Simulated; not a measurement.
SrPb3

Space group Pm-3m. The cell comes from a database of computed structures, not from a measurement.

The calculation's input:

```
crystal:
  lattice:
    - [5.0048222633, 0.0, 0.0]
    - [0.0, 5.0048222633, 0.0]
    - [0.0, 0.0, 5.0048222633]
  atoms:
    - { symbol: Sr, position: [0.0, 0.0, 0.0] }
    - { symbol: Pb, position: [0.0, 0.5, 0.5] }
    - { symbol: Pb, position: [0.5, 0.0, 0.5] }
    - { symbol: Pb, position: [0.5, 0.5, 0.0] }
basis:
  ecutwfc: 500
  fft_grid_basis: typed
kpoints:
  mp_grid: { grid: [8, 8, 8] }
hamiltonian:
  xc: pbe
scf:
  occupations: { method: gaussian, width: 0.05 }
output:
  forces: true
  stress: true
  eigenvalues: true
  bader: true
  write_density: true
  volumetric_format: npy
  elf: true
```

Launched as:

```sh
dft run input.yaml --threads 1 --pin off --max-ram 2560MiB --backend cpu --events-out ev --progress --plain --runs-dir out
```

The picture shows the conventional cell (a = 5.00 Å, b = 5.00 Å, c = 5.00 Å, α = 90.00°, β = 90.00°, γ = 90.00°).

All numbers below come from DFT PBE, scalar-relativistic, plane waves, PAW.

> What will a map of ρ − Σ ρ(atoms) show?

Pb–Pb (3.54 Å): Δρ is +0.011 e/Å³ at the midpoint.
- Pb–Sr (3.54 Å): Δρ is about zero at the midpoint.
- Over the whole cell, outside the masked cores, the largest gain, 0.014 e/Å³, lies 1.8 Å from a lead nucleus, and the largest loss lies at the edge of the masked core of Pb.
- The rearranged charge, half the integral of |Δρ|, is about 0.12 e an atom.

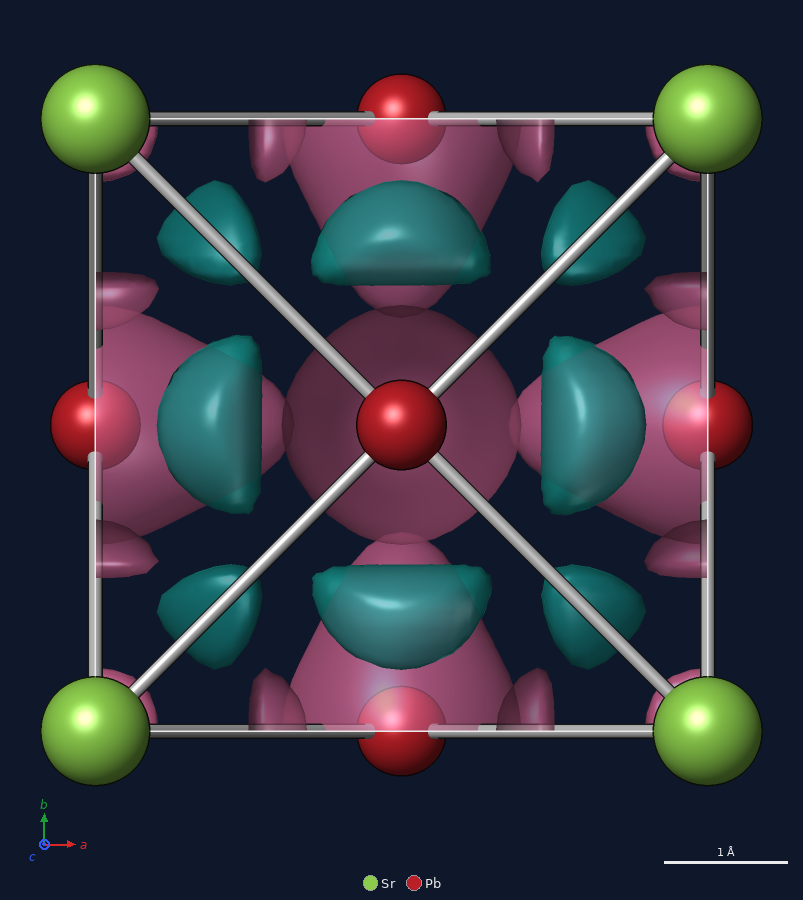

Computed deformation density: teal surfaces at +0.01 and pink ones at −0.01 e/Å³, in the conventional cell seen along the c axis (the regions close to the nuclei are left out).

Cores are masked to 1.0 Å (Sr) and 0.9 Å (Pb).

In a PAW calculation such maps are meaningful between the atoms, not at the nuclei.

Time and hardware: the run behind this (4 atoms in its input) took 38 s (wall time) on one thread of Arm Neoverse N1, with a peak memory of 0.43 GiB. The host was shared, so the time is rough. The program was a development build.
